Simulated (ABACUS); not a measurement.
Geometry relaxation, with input and output: Ge (part 3 of 5)

The same run, continued: Ge (Fd-3m, 2 atoms in the cell); Kohn-Sham DFT of a periodic cell, revPBE, PseudoDojo NC SR 0.5 PBE stringent, no spin polarisation (ABACUS 3.10.1); cutoff 1687.11 eV, 6×6×6 k-mesh, fermi-dirac of 0.05 eV. The structure derives from an entry of the Crystallography Open Database.

Geometry of the input (Å; fractional positions):
```
0.0000  2.8289  2.8289
2.8289  0.0000  2.8289
2.8289  2.8289  0.0000
Ge 0.7500  0.7500  0.7500
Ge 0.5000  0.5000  0.5000
```

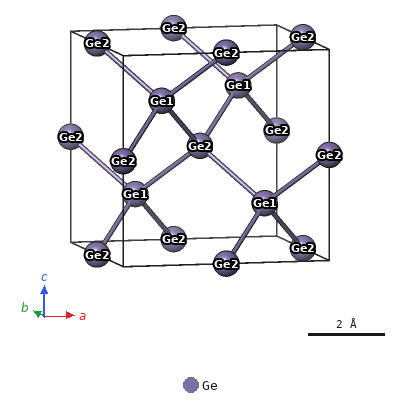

**Figure 1.** The starting structure (ball-and-stick view of the cell 4 times as large as that of the calculation, set on its symmetry axes, seen slightly off an axis; atoms are numbered from 1 in the order of the input).

## The program's output, continued
```
 -------------------------------------------

[... set-up of the moved cell ...]

 PW ALGORITHM --------------- ION=   4  ELEC=   1--------------------------------
 Notice: Threshold on eigenvalues was too large.
 hsover_error=0.440000 > DRHO=0.000012
 Origin diag ethr = 0.010000
 New diag ethr = 0.000000

 Density error is 0.000011390685
                          Error Threshold = 0.000000026846
----------------------------------------------------------
     Energy           Rydberg                 eV
----------------------------------------------------------
 E_KohnSham     -1118.7818502444     -15221.8079823069
 E_Harris       -1118.8501847582     -15222.7377210645
 E_Fermi        0.6848124463         9.3173513306
----------------------------------------------------------

[... 2 further cycles ...]
 PW ALGORITHM --------------- ION=   4  ELEC=   4--------------------------------

 Density error is 0.000000008793
                          Error Threshold = 0.000000000259
----------------------------------------------------------
     Energy           Rydberg                 eV
----------------------------------------------------------
 E_KohnSham     -1118.7818539153     -15221.8080322512
 E_KS(sigma->0) -1118.7817818271     -15221.8070514419
 E_Harris       -1118.7825708829     -15221.8177870968
 E_band         -155.1968232596      -2111.5611078301
 E_one_elec     -1034.8020305473     -14079.2039174135
 E_Hartree      501.9384319972       6829.2227203478
 E_xc           -110.3749456675      -1501.7281775188
 E_Ewald        -475.5431655214      -6470.0966960481
 E_entropy(-TS) -0.0001441763        -0.0019616185
 E_descf        0.0000000000         0.0000000000
 E_exx          0.0000000000         0.0000000000
 E_Fermi        0.6839867891         9.3061176889
----------------------------------------------------------

 charge density convergence is achieved
 final etot is -15221.80803225116 eV
 EFERMI = 9.30611768888 eV

 STATE ENERGY(eV) AND OCCUPATIONS    NSPIN == 1
[... levels at 4 further k points ...]

------------------------------------------------------------------------------------------
 TOTAL-FORCE (eV/Angstrom)
------------------------------------------------------------------------------------------
                       Ge1         0.0000000000         0.0000000000         0.0000000000
                       Ge2         0.0000000000         0.0000000000         0.0000000000
------------------------------------------------------------------------------------------

----------------------------------------------------------------
 TOTAL-STRESS (KBAR)
----------------------------------------------------------------
        -0.2900620464        -0.0000000000         0.0000000000
        -0.0000000000        -0.2900620464         0.0000000000
        -0.0000000000         0.0000000000        -0.2900620464
----------------------------------------------------------------
 TOTAL-PRESSURE: -0.290062 KBAR

 Largest gradient in force is 0.000000 eV/A.
 Threshold is 0.005000 eV/A.

 Largest gradient in stress is 0.290062 kbar.
 Threshold is 0.200000 kbar.

 Relaxation is not converged yet!
CARTESIAN COORDINATES ( UNIT =       1.889726124600 Bohr ).
    atom                   x                   y                   z     mag                  vx                  vy                  vz
tauc_Ge1            4.3509896013        4.3509896013        4.3509896013  0.0000        0.0000000000        0.0000000000        0.0000000000
tauc_Ge2            2.9006597342        2.9006597342        2.9006597342  0.0000        0.0000000000        0.0000000000        0.0000000000

                          Volume (Bohr^3) = 329.394964
                             Volume (A^3) = 48.811239

 Lattice vectors: (Cartesian coordinate: in unit of a_0)
            +0.000000           +2.900660           +2.900660
            +2.900660           +0.000000           +2.900660
            +2.900660           +2.900660           +0.000000
 Reciprocal vectors: (Cartesian coordinate: in unit of 2 pi/a_0)
            -0.172375           +0.172375           +0.172375
            +0.172375           -0.172375           +0.172375
            +0.172375           +0.172375           -0.172375

 -------------------------------------------
 STEP OF RELAXATION : 5
 -------------------------------------------

[... set-up of the moved cell ...]

 PW ALGORITHM --------------- ION=   5  ELEC=   1--------------------------------
 Notice: Threshold on eigenvalues was too large.
 hsover_error=0.440000 > DRHO=0.000000
 Origin diag ethr = 0.010000
 New diag ethr = 0.000000

 Density error is 0.000000011751
                          Error Threshold = 0.000000000863
----------------------------------------------------------
     Energy           Rydberg                 eV
----------------------------------------------------------
 E_KohnSham     -1118.7853955500     -15221.8562186641
 E_Harris       -1118.7818538719     -15221.8080316608
 E_Fermi        0.6846508767         9.3151530637
----------------------------------------------------------

 PW ALGORITHM --------------- ION=   5  ELEC=   2--------------------------------

 Density error is 0.000000007091
                          Error Threshold = 0.000000000027
----------------------------------------------------------
     Energy           Rydberg                 eV
----------------------------------------------------------
 E_KohnSham     -1118.7818538827     -15221.8080318084
 E_KS(sigma->0) -1118.7817819901     -15221.8070536589
 E_Harris       -1118.7849735901     -15221.8504776047
 E_band         -155.1699615712      -2111.1956358093
 E_one_elec     -1034.6279305438     -14076.8351653444
 E_Hartree      501.8638359894       6828.2077895938
 E_xc           -110.3753904756      -1501.7342294425
 E_Ewald        -475.6422250675      -6471.4444703163
 E_entropy(-TS) -0.0001437853        -0.0019562990
 E_descf        0.0000000000         0.0000000000
 E_exx          0.0000000000         0.0000000000
 E_Fermi        0.6846756362         9.3154899345
----------------------------------------------------------

 charge density convergence is achieved
 final etot is -15221.80803180840 eV
 EFERMI = 9.31548993448 eV

 STATE ENERGY(eV) AND OCCUPATIONS    NSPIN == 1
[... levels at 4 further k points ...]

------------------------------------------------------------------------------------------
 TOTAL-FORCE (eV/Angstrom)
------------------------------------------------------------------------------------------
                       Ge1         0.0000000000         0.0000000000         0.0000000000
                       Ge2         0.0000000000         0.0000000000         0.0000000000
------------------------------------------------------------------------------------------

----------------------------------------------------------------
 TOTAL-STRESS (KBAR)
----------------------------------------------------------------
        -0.3253987233         0.0000000000        -0.0000000000
         0.0000000000        -0.3253987233        -0.0000000000
         0.0000000000        -0.0000000000        -0.3253987233
----------------------------------------------------------------
 TOTAL-PRESSURE: -0.325399 KBAR

 Largest gradient in force is 0.000000 eV/A.
 Threshold is 0.005000 eV/A.

 Largest gradient in stress is 0.325399 kbar.
 Threshold is 0.200000 kbar.

 Relaxation is not converged yet!
CARTESIAN COORDINATES ( UNIT =       1.889726124600 Bohr ).
    atom                   x                   y                   z     mag                  vx                  vy                  vz
tauc_Ge1            4.3482705607        4.3482705607        4.3482705607  0.0000        0.0000000000        0.0000000000        0.0000000000
tauc_Ge2            2.8988470405        2.8988470405        2.8988470405  0.0000        0.0000000000        0.0000000000        0.0000000000

                          Volume (Bohr^3) = 328.777809
                             Volume (A^3) = 48.719787

 Lattice vectors: (Cartesian coordinate: in unit of a_0)
            +0.000000           +2.898847           +2.898847
            +2.898847           +0.000000           +2.898847
            +2.898847           +2.898847           +0.000000
 Reciprocal vectors: (Cartesian coordinate: in unit of 2 pi/a_0)
            -0.172482           +0.172482           +0.172482
            +0.172482           -0.172482           +0.172482
            +0.172482           +0.172482           -0.172482

 -------------------------------------------
 STEP OF RELAXATION : 6
 -------------------------------------------

[... set-up of the moved cell ...]

 PW ALGORITHM --------------- ION=   6  ELEC=   1--------------------------------
 Notice: Threshold on eigenvalues was too large.
 hsover_error=0.440000 > DRHO=0.000003
 Origin diag ethr = 0.010000
 New diag ethr = 0.000000

 Density error is 0.000000061441
                          Error Threshold = 0.000000007487
----------------------------------------------------------
     Energy           Rydberg                 eV
----------------------------------------------------------
 E_KohnSham     -1118.7902832957     -15221.9227198558
 E_Harris       -1118.7818505192     -15221.8079860456
 E_Fermi        0.6867229765         9.3433454284
----------------------------------------------------------

 PW ALGORITHM --------------- ION=   6  ELEC=   2--------------------------------

 Density error is 0.000000039062
                          Error Threshold = 0.000000000140
----------------------------------------------------------
     Energy           Rydberg                 eV
----------------------------------------------------------
 E_KohnSham     -1118.7818505374     -15221.8079862929
 E_Harris       -1118.7890115169     -15221.9054164181
 E_Fermi        0.6867862854         9.3442067903
----------------------------------------------------------

 PW ALGORITHM --------------- ION=   6  ELEC=   3--------------------------------

 Density error is 0.000000003909
                          Error Threshold = 0.000000000089
----------------------------------------------------------
     Energy           Rydberg                 eV
----------------------------------------------------------
 E_KohnSham     -1118.7818505494     -15221.8079864557
 E_KS(sigma->0) -1118.7817793636     -15221.8070179242
 E_Harris       -1118.7798043929     -15221.7801470684
 E_band         -155.0948014885      -2110.1730304223
 E_one_elec     -1034.1124999452     -14069.8223722793
 E_Hartree      501.6480179570       6825.2714346214
 E_xc           -110.3775747095      -1501.7639474693
 E_Ewald        -475.9396514802      -6475.4911642655
 E_entropy(-TS) -0.0001423715        -0.0019370631
 E_descf        0.0000000000         0.0000000000
 E_exx          0.0000000000         0.0000000000
 E_Fermi        0.6867707666         9.3439956455
----------------------------------------------------------

 charge density convergence is achieved
 final etot is -15221.80798645574 eV
 EFERMI = 9.34399564553 eV

 STATE ENERGY(eV) AND OCCUPATIONS    NSPIN == 1
[... levels at 4 further k points ...]

------------------------------------------------------------------------------------------
 TOTAL-FORCE (eV/Angstrom)
------------------------------------------------------------------------------------------
                       Ge1         0.0000000000         0.0000000000         0.0000000000
                       Ge2         0.0000000000         0.0000000000         0.0000000000
------------------------------------------------------------------------------------------

----------------------------------------------------------------
 TOTAL-STRESS (KBAR)
----------------------------------------------------------------
         1.7237866049         0.0000000000         0.0000000000
         0.0000000000         1.7237866049        -0.0000000000
         0.0000000000        -0.0000000000         1.7237866049
----------------------------------------------------------------
 TOTAL-PRESSURE: 1.723787 KBAR

 Largest gradient in force is 0.000000 eV/A.
 Threshold is 0.005000 eV/A.

 Largest gradient in stress is 1.723787 kbar.
 Threshold is 0.200000 kbar.

 Relaxation is not converged yet!
CARTESIAN COORDINATES ( UNIT =       1.889726124600 Bohr ).
    atom                   x                   y                   z     mag                  vx                  vy                  vz
tauc_Ge1            4.3485149857        4.3485149857        4.3485149857  0.0000        0.0000000000        0.0000000000        0.0000000000
tauc_Ge2            2.8990099905        2.8990099905        2.8990099905  0.0000        0.0000000000        0.0000000000        0.0000000000

                          Volume (Bohr^3) = 328.833256
                             Volume (A^3) = 48.728003

 Lattice vectors: (Cartesian coordinate: in unit of a_0)
            +0.000000           +2.899010           +2.899010
            +2.899010           +0.000000           +2.899010
            +2.899010           +2.899010           +0.000000
 Reciprocal vectors: (Cartesian coordinate: in unit of 2 pi/a_0)
            -0.172473           +0.172473           +0.172473
            +0.172473           -0.172473           +0.172473
            +0.172473           +0.172473           -0.172473

 -------------------------------------------
 STEP OF RELAXATION : 7
 -------------------------------------------

[... set-up of the moved cell ...]

 PW ALGORITHM --------------- ION=   7  ELEC=   1--------------------------------
 Notice: Threshold on eigenvalues was too large.
 hsover_error=0.440000 > DRHO=0.000000
 Origin diag ethr = 0.010000
 New diag ethr = 0.000000

 Density error is 0.000000113042
                          Error Threshold = 0.000000000469
----------------------------------------------------------
     Energy           Rydberg                 eV
```

Timing: the revPBE cell relaxation behind this (2 atoms in its input) took 3.5 min on 4 MPI ranks of Intel Xeon Platinum 8259CL (Skylake/Cascade Lake). Launch command: `OMP_NUM_THREADS=1 mpirun -np 4 abacus > log`. The host was shared with other jobs.
